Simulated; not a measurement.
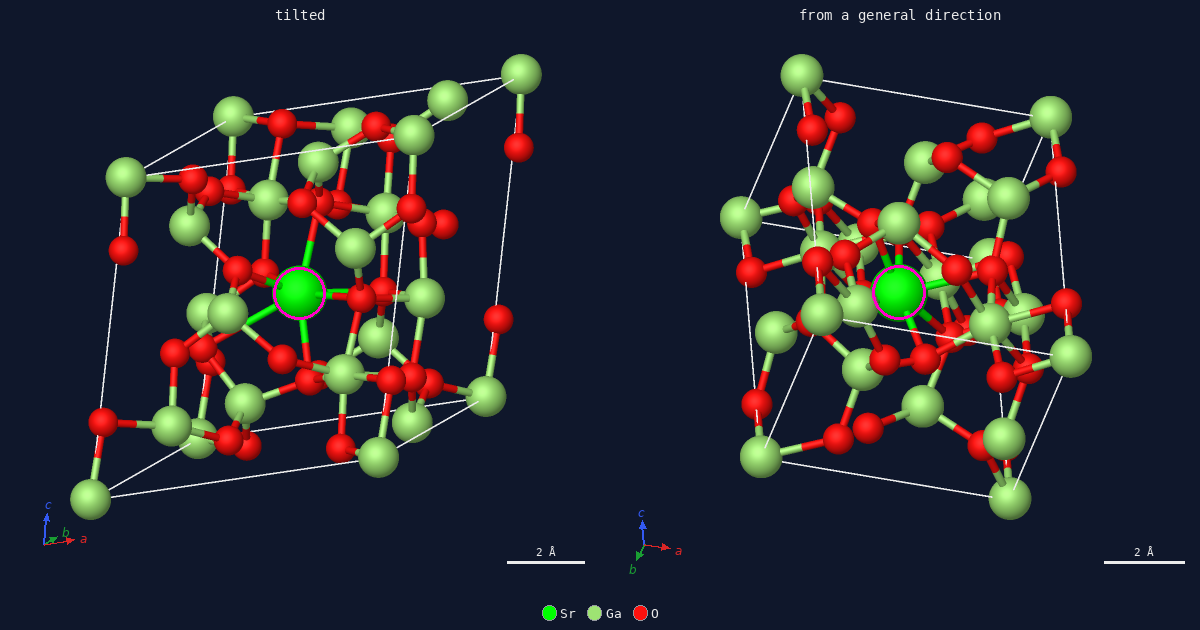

Ball-and-stick drawing of the structure, looking slightly off an axis and from a general direction. Atoms at the boundary of the supercell (the box) are drawn once for each face, edge or corner they touch. The host is Ga₂O₃, in a cell of 40 sites, and the cell is neutral. A ring marks the defect's site.

> Spot the defect.

Strontium on a gallium site (a substitutional impurity). It is bonded to seven O at about 2.3 to 3.0 Å.

Level of theory and settings: unnamed code, DFT PBE, scalar-relativistic, plane waves, PAW, an energy cutoff of 420 eV, 2×2×2 k-mesh, Gaussian smearing of 0.02 eV, collinear spins.

> Does the defective cell carry a moment?

Yes, a net moment of 1.0 μB per cell in this solution.

The atoms were relaxed in the host's cell with the program, DFT PBE, scalar-relativistic, plane waves, PAW.

Time and hardware: the PBE relaxation behind this (40 atoms in its input) took 4.7 min (wall time) on 8 threads of Arm Neoverse V1, with a peak memory of 3.6 GiB. The machine was shared, so the time is rough. The program was a development build.
